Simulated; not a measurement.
# Al23N24 (cell with a defect): what the fields show

The calculation's input:

```
crystal:
  lattice:
    - [3.1302084199, -5.4216800216, 5.0180433219]
    - [3.1302084199, 5.4216800216, 5.0180433219]
    - [-6.2604168399, 0.0, 5.0180433219]
  atoms:
    - { symbol: Al, position: [0.999744742, 0.6664114086, 0.8330780753] }
    - { symbol: Al, position: [0.3330780753, 0.499744742, 0.6664114086] }
    - { symbol: Al, position: [0.8330780753, 0.499744742, 0.1664114086] }
    - { symbol: Al, position: [0.1664114086, 0.3330780753, 0.999744742] }
    - { symbol: Al, position: [0.499744742, 0.6664114086, 0.3330780753] }
    - { symbol: Al, position: [0.8330780753, 0.999744742, 0.6664114086] }
    - { symbol: Al, position: [0.1664114086, 0.8330780753, 0.499744742] }
    - { symbol: Al, position: [0.499744742, 0.1664114086, 0.8330780753] }
    - { symbol: Al, position: [0.6664114086, 0.8330780753, 0.999744742] }
    - { symbol: Al, position: [0.999744742, 0.1664114086, 0.3330780753] }
    - { symbol: Al, position: [0.3330780753, 0.999744742, 0.1664114086] }
    - { symbol: Al, position: [0.6664114086, 0.499744742, 0.8330780753] }
    - { symbol: Al, position: [0.999744742, 0.8330780753, 0.1664114086] }
    - { symbol: Al, position: [0.3330780753, 0.6664114086, 0.999744742] }
    - { symbol: Al, position: [0.8330780753, 0.6664114086, 0.499744742] }
    - { symbol: Al, position: [0.1664114086, 0.499744742, 0.3330780753] }
    - { symbol: Al, position: [0.499744742, 0.8330780753, 0.6664114086] }
    - { symbol: Al, position: [0.8330780753, 0.1664114086, 0.999744742] }
    - { symbol: Al, position: [0.1664114086, 0.999744742, 0.8330780753] }
    - { symbol: Al, position: [0.499744742, 0.3330780753, 0.1664114086] }
    - { symbol: Al, position: [0.6664114086, 0.999744742, 0.3330780753] }
    - { symbol: Al, position: [0.999744742, 0.3330780753, 0.6664114086] }
    - { symbol: Al, position: [0.3330780753, 0.1664114086, 0.499744742] }
    - { symbol: "N", position: [0.7935885914, 0.460255258, 0.6269219247], spin: 0.25 }
    - { symbol: "N", position: [0.1269219247, 0.7935885914, 0.960255258] }
    - { symbol: "N", position: [0.460255258, 0.6269219247, 0.7935885914] }
    - { symbol: "N", position: [0.960255258, 0.6269219247, 0.2935885914] }
    - { symbol: "N", position: [0.2935885914, 0.460255258, 0.1269219247] }
    - { symbol: "N", position: [0.6269219247, 0.7935885914, 0.460255258] }
    - { symbol: "N", position: [0.960255258, 0.1269219247, 0.7935885914] }
    - { symbol: "N", position: [0.2935885914, 0.960255258, 0.6269219247] }
    - { symbol: "N", position: [0.6269219247, 0.2935885914, 0.960255258] }
    - { symbol: "N", position: [0.7935885914, 0.960255258, 0.1269219247] }
    - { symbol: "N", position: [0.1269219247, 0.2935885914, 0.460255258] }
    - { symbol: "N", position: [0.460255258, 0.1269219247, 0.2935885914] }
    - { symbol: "N", position: [0.460255258, 0.2935885914, 0.6269219247], spin: 0.25 }
    - { symbol: "N", position: [0.7935885914, 0.6269219247, 0.960255258] }
    - { symbol: "N", position: [0.1269219247, 0.460255258, 0.7935885914] }
    - { symbol: "N", position: [0.6269219247, 0.460255258, 0.2935885914], spin: 0.25 }
    - { symbol: "N", position: [0.960255258, 0.2935885914, 0.1269219247] }
    - { symbol: "N", position: [0.2935885914, 0.6269219247, 0.460255258] }
    - { symbol: "N", position: [0.6269219247, 0.960255258, 0.7935885914] }
    - { symbol: "N", position: [0.960255258, 0.7935885914, 0.6269219247] }
    - { symbol: "N", position: [0.2935885914, 0.1269219247, 0.960255258] }
    - { symbol: "N", position: [0.460255258, 0.7935885914, 0.1269219247] }
    - { symbol: "N", position: [0.7935885914, 0.1269219247, 0.460255258], spin: 0.25 }
    - { symbol: "N", position: [0.1269219247, 0.960255258, 0.2935885914] }
  host:
    lattice:
      - [3.1302084199, 0.0, 0.0]
      - [-1.56510421, 2.7108400108, 0.0]
      - [0.0, 0.0, 5.0180433219]
    atoms:
      - { symbol: Al, position: [0.6666666667, 0.3333333333, 0.4992342259] }
      - { symbol: Al, position: [0.3333333333, 0.6666666667, 0.9992342259] }
      - { symbol: "N", position: [0.6666666667, 0.3333333333, 0.8807657741] }
      - { symbol: "N", position: [0.3333333333, 0.6666666667, 0.3807657741] }
basis:
  ecutwfc: 420
  xc_grid: 2
kpoints:
  mp_grid: { grid: [2, 2, 2], shift: [0.5, 0.5, 0.5] }
hamiltonian:
  xc: pbe
scf:
  occupations: { method: gaussian, width: 0.01 }
output:
  forces: true
  stress: false
  eigenvalues: true
  populations: true
  charged_corrections:
    defect_position: [0.66641141, 0.33307808, 0.49974474]
    epsilon: [[8.2944, 0.0, 0.0], [0.0, 8.2944, 0.0], [0.0, 0.0, 9.8365]]
  write_density: true
  write_potential: true
  elf: true
  volumetric_format: npy
magnetization:
  spin_polarized: true
relax:
  adjacent_minimum: "off"
  f_tol: 0.025
  max_steps: 45
```

Command:

```sh
dft run input.yaml --threads 4 --pin off --max-ram 6144MiB --backend cpu --events-out ev --progress --plain --runs-dir out
```

The fields are those of the relaxed geometry.

Spin-polarised.

The calculation used DFT PBE, scalar-relativistic, plane waves, PAW.

In a PAW calculation such maps are meaningful between the atoms, not at the nuclei.

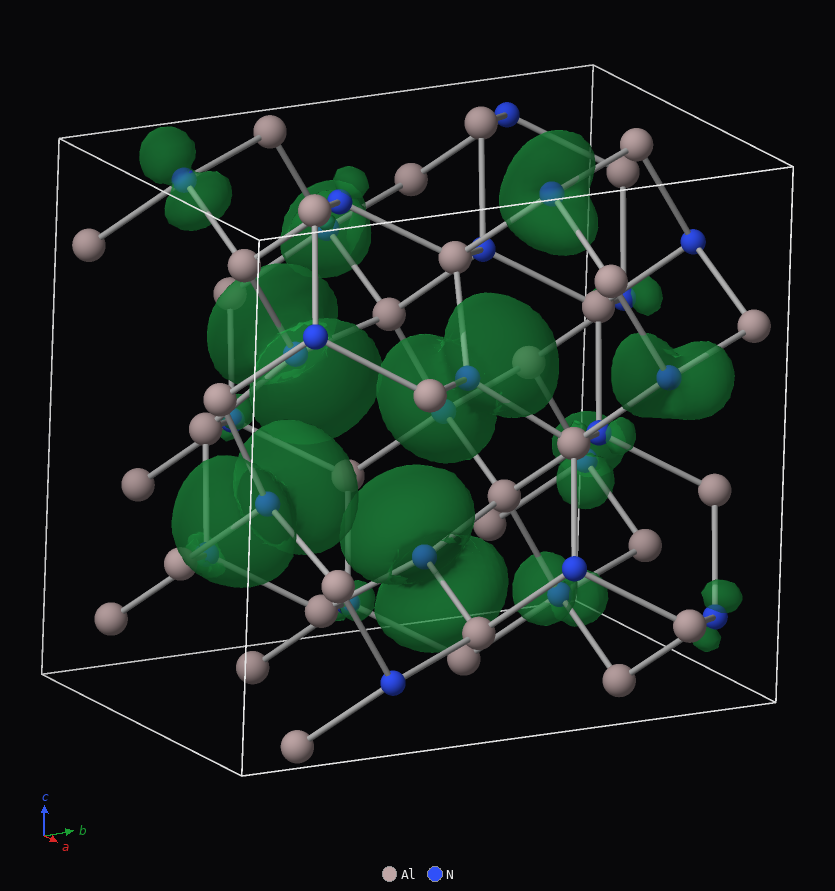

Figure 1. Isosurfaces of the spin density (up minus down) at +0.015 (green) and −0.015 e/Å³ (red), seen slightly off an axis. Sticks mark near contacts.

### Which atoms carry the moments, and with what signs?

The largest spin moments sit on N: +0.4 μB (×4) in one cell of 47 atoms: parallel moments (a ferromagnetic arrangement) in this solution. The cell of the calculation (47 atoms) carries 3.0 μB of net spin moment. Only one sign reaches the isovalue.

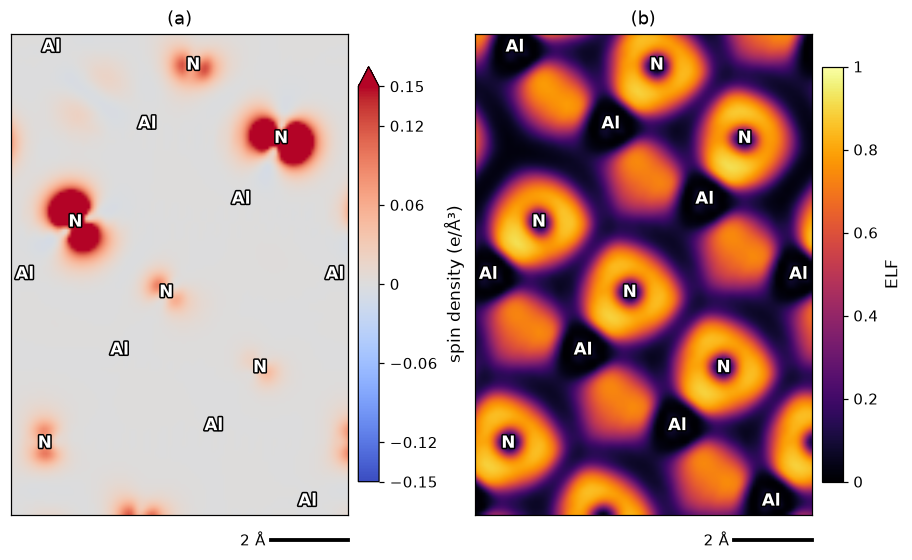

Figure 2. (a) spin density (up minus down); (b) ELF on the (011̄) plane of the calculation cell.

### Describe what can be read from this map.

The section cuts through Al and N sites.
Atoms just off the plane (Al, 0.9 Å away and N, 0.9 Å away) can leave unmarked features too.
Al–N (1.88 Å): the ELF peaks at about 0.90 between the atoms, as expected for a polar covalent bond.
Al–N (1.91 Å): the ELF peaks at about 0.90 between the atoms (a shared but strongly polarised pair).

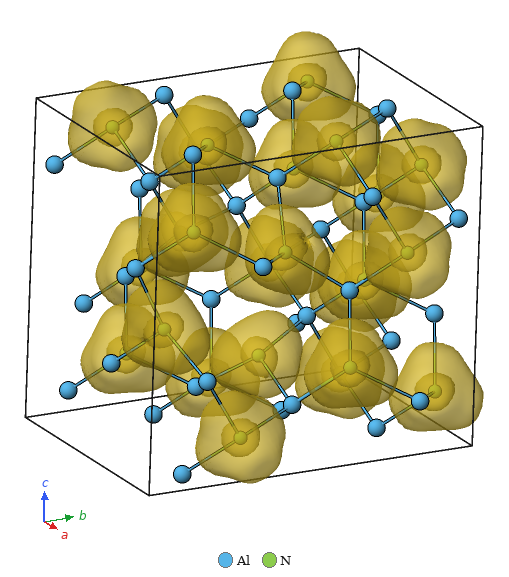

Figure 3. Isosurface of the electron localisation function at 0.7 (yellow), seen slightly off an axis. Core shells and regions of very low density are left out. Sticks mark near contacts.

### Identify the bonds, lone pairs and shells in this picture.

The ELF exceeds this value in 24 regions on N in which the atom's valence shell and bonds are merged, counted in one cell of 47 atoms. Any copies at cell faces, edges or corners count once. Profiles from the grid: Al–N (1.87 Å): the ELF peaks at about 0.90 between the atoms, as expected for a polar covalent bond.

### Does the calculation give a band gap?

It is gapped, with a Kohn–Sham gap of 0.73 eV on the k-point mesh, an upper bound to the gap of this method.

Cost: a run of the PBE relaxation behind this (47 atoms in its input) took 77 s (wall time) on 4 threads of Arm Neoverse V2, with a peak memory of 1.6 GiB. The machine was shared, and the program was a development build.
